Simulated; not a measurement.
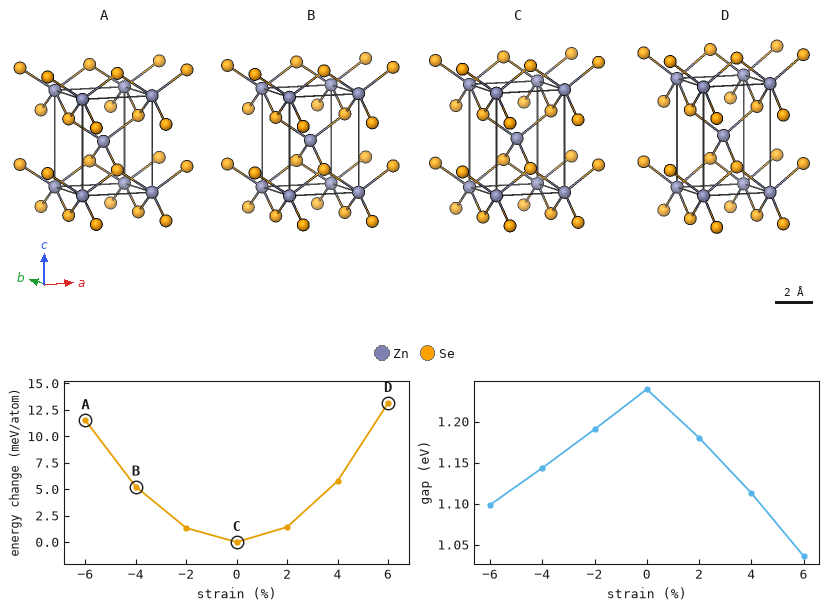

Members of a series of calculations on crystalline ZnSe (set up in F-43m), marked on the first curve. Style: ball-and-stick. Shown: the cell of the calculation, from a free direction.

Computed with DFT PBEsol, scalar-relativistic, plane waves, PAW. (plane-wave cutoff 420 eV; k-point mesh 8 × 8 × 6; occupations gaussian; smearing width 0.02 eV; no spin polarisation)

### Describe the series.

Uniaxial strain along c; a, b and atoms relaxed. A (strain −6.0 %): energy change 11.5 meV/atom, volume 22.01 Å³ per atom, gap 1.10 eV. B (strain −4.0 %): energy change 5.2 meV/atom, volume 22.12 Å³ per atom, gap 1.14 eV. C (strain 0.0 %): energy change 0.0 meV/atom, volume 22.35 Å³ per atom, gap 1.24 eV. D (strain 6.0 %): energy change 13.1 meV/atom, volume 22.70 Å³ per atom, gap 1.04 eV. The rest compares A with D. Cell: a = b 4.078 → 3.900 Å (−4.4 %), c 5.295 → 5.971 Å (+12.8 %). Volume +3.2 %. Some distances before and after: Se–Zn 2.431 → 2.456 Å.

Wall times with 4 atoms in the input, where recorded: PBEsol single point, 9 s on one thread of Intel Xeon 6975P-C (Granite Rapids); PBEsol cell relaxation (6 runs), 33 to 39 s each on one thread of AMD EPYC 9R14 (Zen 4). This isn't a like-for-like benchmark. The hosts were shared with other jobs. The program was a development build.
